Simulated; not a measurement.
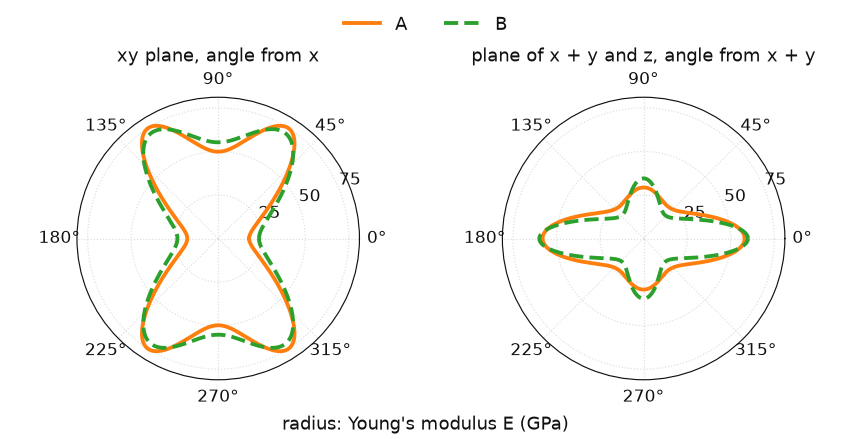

The figure compares two calculations of the directional Young's modulus. The first is for LiMg, space group Cmmm (No. 65).

Cell as given: a = 3.026 Å, b = 3.026 Å, c = 4.943 Å, α = 90.00°, β = 90.00°, γ = 111.02°; 2 atoms.

Computed with an electronic-structure code: elastic stress-strain coefficients at zero temperature from small strains of the given cell, Voigt order xx yy zz yz xz xy, Cartesian axes of the cell vectors; plane waves with PAW datasets, Γ-centred k mesh. Level: r2SCAN, no spin polarisation.

- wave cutoff: 500 eV
- k mesh: 14×14×10
- occupations: Fermi–Dirac
- smearing width: 0.15 eV
- ions: relaxed
- strain amplitude: 0.005

In the second, the level changes from r2SCAN to LDA, and the cell is that level's own (19.77 against 21.12 Å³/atom). The second calculation uses wave cutoff 420.0 eV.

> Which of A and B is the second calculation, and what did the change do?

A. The bulk modulus rises from 25.5 to 27.1 GPa (+6.3 %), the shear modulus rises from 14.9 to 15.8 GPa (+6.0 %), the least Young's modulus over all directions rises from 10.1 to 12.7 GPa (+26 %) and the largest rises from 71.8 to 75.1 GPa (+4.6 %).

For both, limits of the calculation: metal sensitive to the k mesh.

Wall-clock times with 2 atoms in the input: LDA elastic-constant run, 90 s; r2SCAN elastic-constant run, 4.1 min. They ran on one thread (processor not recorded). Each time covers all that its run computed. The program was a development build.
